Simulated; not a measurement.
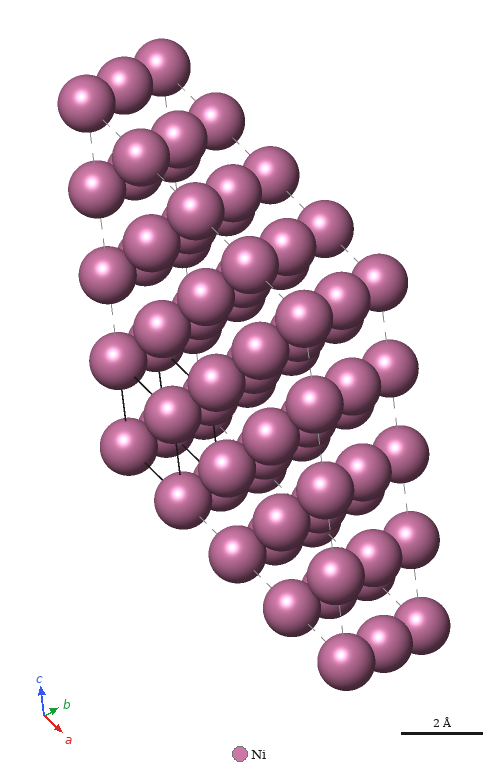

The crystal in a spheres-only representation, seen slightly off an axis. A 4×2×4 array of cells is drawn; the simulation cell has the solid edges.

Input deck:
```yaml
crystal:
  lattice:
    - [-1.4390640888, 1.4390640888, 1.2730182324]
    - [1.4390640888, -1.4390640888, 1.2730182324]
    - [1.4390640888, 1.4390640888, -1.2730182324]
  atoms:
    - { symbol: Ni, position: [0.0, 0.0, 0.0], spin: 0.5 }
basis:
  ecutwfc: 420
kpoints:
  mp_grid: { grid: [24, 24, 24] }
hamiltonian:
  xc: pbesol
scf:
  occupations: { method: gaussian, width: 0.15 }
output:
  forces: true
  stress: true
  eigenvalues: true
  populations: true
magnetization:
  spin_polarized: true
```
Run as:
```sh
dft run input.yaml --threads 1 --pin off --max-ram 2560MiB --backend cpu --events-out ev --progress --plain --runs-dir out
```

Level of theory: DFT PBEsol, scalar-relativistic, plane waves, PAW. Settings were 420 eV cutoff, a 24×24×24 grid in reciprocal space, Gaussian smearing of 0.15 eV, collinear spins.

### What is the band gap, if any?

No gap: in this calculation bands cross the Fermi level.

### What is the computed pressure?

The computed pressure is -1.4 GPa (stretched: it would shrink). The stress isn't hydrostatic: its largest component is 3.1 GPa in size.

### Is the computed state a magnetic one?

Yes: the net moment is 0.6 μB and the absolute magnetisation 0.6 μB for the cell drawn.

Its origin is a structure listed in the Materials Project. The cell was then strained or its atoms displaced on purpose. It went into a calculation with the program.

Cost: the PBEsol single point behind this took 33 s (wall time) on one thread of Intel Xeon at 2.7 GHz, with a peak memory of 0.59 GiB. The host was shared, and the program was a development build.
